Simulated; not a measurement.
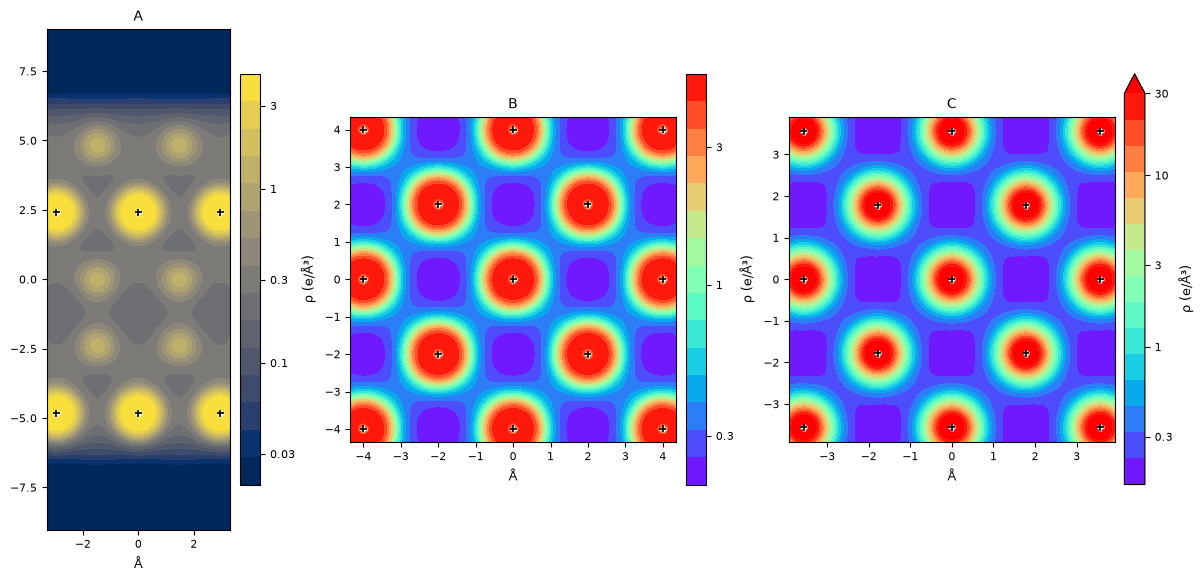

The valence charge density (pseudo) of 3 systems, each on a plane through atoms (crosses mark nuclei in the plane).

Theory: DFT PBEsol, scalar-relativistic, plane waves, PAW.

System 1: Ta (slab), the (100) plane of the calculation cell, a cut from vacuum to vacuum. Computed without spin polarisation.

```
Ta
1.0
     2.95259    0.00000    0.00000
    -1.47629    2.55702    0.00000
     0.00000    0.00000   24.64311
Ta
5
Direct
  0.66667 0.33333 0.30434
  0.33333 0.66667 0.40217
  0.00000 0.00000 0.50000
  0.66667 0.33333 0.59783
  0.33333 0.66667 0.69566
```

System 2: Cu, the (100) plane of the conventional cell. Space group Fm-3m; a cell that goes back to a database of computed crystals (as listed there, or changed since), not necessarily the ambient phase; computed without spin polarisation.

```yaml
crystal:
  lattice:
    - [3.56341, 0.00000, 0.00000]
    - [0.00000, 3.56341, 0.00000]
    - [0.00000, 0.00000, 3.56341]
  atoms:
    - { symbol: Cu, position: [0.00000, 0.00000, 0.00000] }
    - { symbol: Cu, position: [0.50000, 0.50000, 0.00000] }
    - { symbol: Cu, position: [0.50000, 0.00000, 0.50000] }
    - { symbol: Cu, position: [0.00000, 0.50000, 0.50000] }
```

System 3: W, the (100) plane of the conventional cell. Space group Fm-3m.

Which map belongs to which system?

Panel A is system 1, Ta: the plane holds Ta. Ta–Ta (2.95 Å): ρ is about 0.28 e/Å³ halfway. Panel B is system 3, W: the plane holds W. W–W (2.83 Å): the density is about 0.37 e/Å³ at the midpoint. Panel C is system 2, Cu: the plane holds Cu. Cu–Cu (2.52 Å): ρ is about 0.29 e/Å³ halfway.

Wall times: PBEsol cell relaxation, 15 s on one thread of Intel Xeon Platinum 8259CL (Skylake/Cascade Lake); PBEsol single point (2 runs), 11 to 19 s each on one thread of Arm Neoverse V1. Launch command: `dft run input.yaml --threads 1 --pin off --max-ram 2560MiB --backend cpu --events-out ev --progress --plain --runs-dir out`. Each time covers all that its run computed. The hosts were shared, and the program was a development build.
